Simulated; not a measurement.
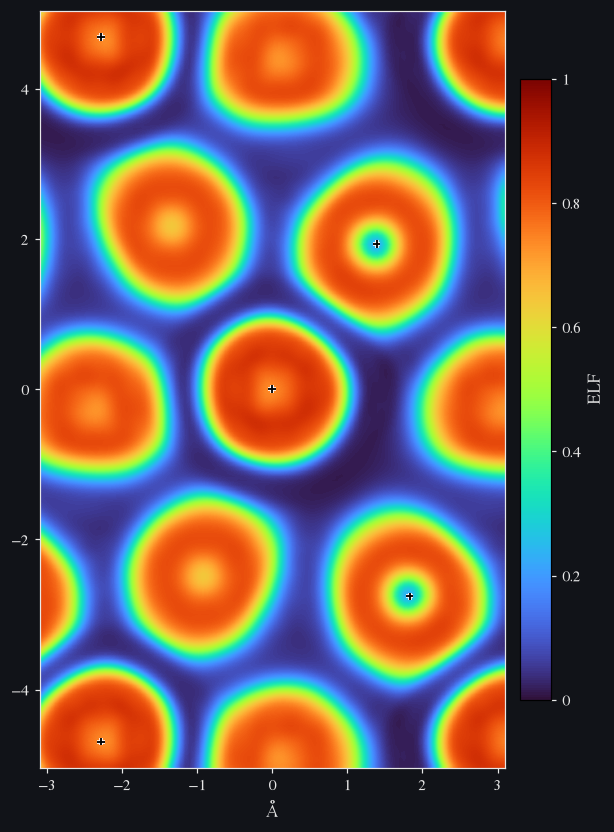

The ELF on a plane through atoms (crosses mark nuclei in the plane).

Level of theory: DFT PBE, scalar-relativistic, plane waves, PAW.

Candidates:
A. Si3Ge5, a = 7.97 Å, b = 7.97 Å, c = 5.64 Å, α = 90.00°, β = 90.00°, γ = 90.00°. Space group Cmm2; a generated structure, not necessarily the stable one.
B. CaTiO3, a = 5.50 Å, b = 7.68 Å, c = 5.40 Å, α = 90.00°, β = 90.00°, γ = 90.00°. Space group Pnma; computed without spin polarisation.
C. C, a = 3.57 Å, b = 3.57 Å, c = 3.57 Å, α = 90.00°, β = 90.00°, γ = 90.00°. Space group Fd-3m; a generated structure, not necessarily the stable one.

Question: Which candidate gave the map?

Answer: Candidate B: CaTiO3 on the (011) plane of the conventional cell, which holds Ca and O.

Cost: 3 timed runs behind this (PBE cell relaxation; inputs of 8 to 20 atoms) took 1.8 to 89 s of wall time each, on 4 to 8 threads of various Intel Xeon processors. The hosts were shared, so the times are rough. The program was a development build.
